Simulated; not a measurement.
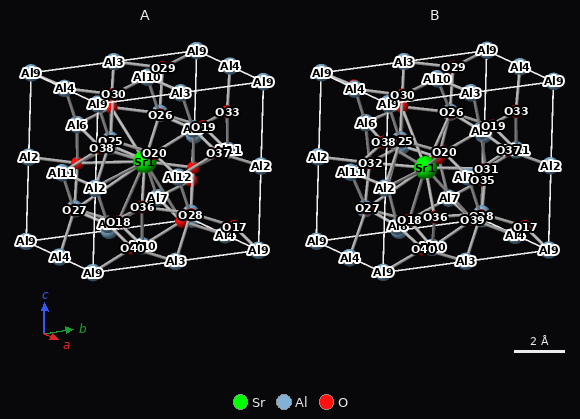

Two geometries of a defect cell of composition SrAl$_{15}$O$_{24}$, drawn at one scale. One is the start of a relaxation, the other its converged end. A ball-and-stick model of the cell of the calculation (origin shifted), seen slightly off an axis.

Theory: DFT PBE, scalar-relativistic, plane waves, PAW. Set-up: plane-wave cutoff 420 eV; k-point mesh 2 × 2 × 2; occupations gaussian; smearing width 0.02 eV; mesh shifted by (0.5, 0.5, 0.5); collinear spin; atoms relaxed in a fixed cell; force threshold 0.03 eV/Å; at most 40 steps.

Which of the two is the end point?

Answer. Structure B is the relaxed one. The energy falls by 7.849 eV per cell of the calculation in 6 geometry steps. Largest force component: 9.4 eV/Å at the start, 0.016 eV/Å at the end. The largest move is that of the Sr atom, 0.51 Å along [−1 −1 −1]. Largest moves by element: Sr 0.51 Å, O 0.45 Å, Al 0.15 Å. The cell stays as it was. Near-neighbour distances that change, for instance: O–Sr 3.465 → 2.915 Å, O–Sr 1.991 → 2.466 Å, Al–Sr 2.681 → 3.047 Å, O–Sr 1.874 → 2.153 Å. Among the angles between lasting bonds that change: O–Sr–O 164.2° → 138.6°, Sr–O–Al 132.2° → 110.4°, Al–O–Al 132.2° → 151.0°.

Limits of the set-up: the k-point mesh is coarse for a cell with partly filled bands; the periodic images lie only 7.1 Å apart, so the values are limited by the cell's size.

Run time: the PBE relaxation behind this (40 atoms in its input) took 47 s on 8 threads of Arm Neoverse V2, with a peak memory of 1.2 GiB. Launch command: `dft run input.yaml --threads 8 --pin off --max-ram 16384MiB --backend cpu --events-out ev --progress --plain --runs-dir out`. The host was shared, and the program was a development build.
